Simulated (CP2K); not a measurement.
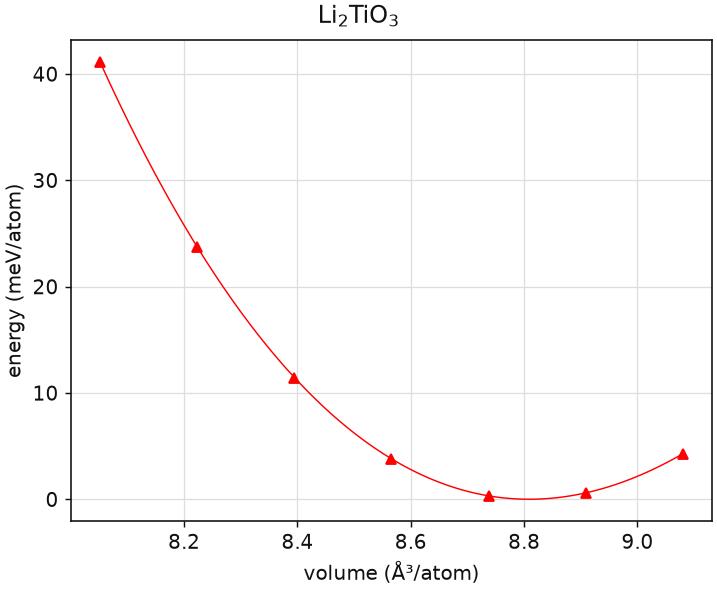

The picture above shows the energy against volume for Li₂TiO₃, space group C2/c (No. 15).

The given structure:
```
CELL_PARAMETERS angstrom
4.99356 0.00000 0.00000
-2.34605 4.40814 0.00000
-0.96809 -1.61188 4.66976
ATOMIC_POSITIONS crystal
Ti 0.58960 0.41040 0.75000
Ti 0.41040 0.58960 0.25000
O 0.00000 0.50000 0.00000
O 0.64938 0.79833 0.01119
O 0.50000 0.00000 0.50000
O 0.35062 0.20167 0.98881
O 0.20167 0.35062 0.48881
O 0.79833 0.64938 0.51119
Li 0.24373 0.75627 0.75000
Li 0.91941 0.08059 0.75000
Li 0.75627 0.24373 0.25000
Li 0.08059 0.91941 0.25000
```

Calculation (CP2K 2026.2): DFT in Gaussian orbitals with a plane-wave density, no spin polarisation; energies at scaled volumes of the given cell, shape and fractions fixed, counted from the fit's minimum, third-order Birch-Murnaghan fit. Level: PBE.

```csv
setting,value
k mesh,7×7×6
occupations,Fermi–Dirac
smearing width,0.05 eV
potentials,GTH PBE with UZH TZVP basis
density cutoff,8163 eV
program settings,"ngrids 4, basis sets Ti TZVP-MOLOPT-PBE-GTH-q12, basis sets O TZVP-MOLOPT-PBE-GTH-q6, basis sets Li TZVP-MOLOPT-PBE-GTH-q3, cutoff ry 600 Ry"
```

From this curve and the settings, what does the calculation give for the pressure at the same points?

The pressure falls from 18.81 GPa at volume 8.0521 Å³/atom to −4.92 GPa at 9.0800 Å³/atom, and changes sign near 8.81 Å³/atom.

```json
{"volume (Å³/atom)": "8.0521", "pressure (GPa)": "18.81"}
{"volume (Å³/atom)": "8.2234", "pressure (GPa)": "13.77"}
{"volume (Å³/atom)": "8.3947", "pressure (GPa)": "9.23"}
{"volume (Å³/atom)": "8.5660", "pressure (GPa)": "5.13"}
{"volume (Å³/atom)": "8.7374", "pressure (GPa)": "1.43"}
{"volume (Å³/atom)": "8.9087", "pressure (GPa)": "-1.91"}
{"volume (Å³/atom)": "9.0800", "pressure (GPa)": "-4.92"}
```

Limits of the calculation: the atomic fractions, and in a volume scan the shape, are frozen while scaling, which makes layered, chain and framework solids too stiff.

The PBE equation of state behind this (12 atoms in its input) took 20 min on 2 threads of Arm Neoverse V2. The host was shared with other jobs, which can slow a run.
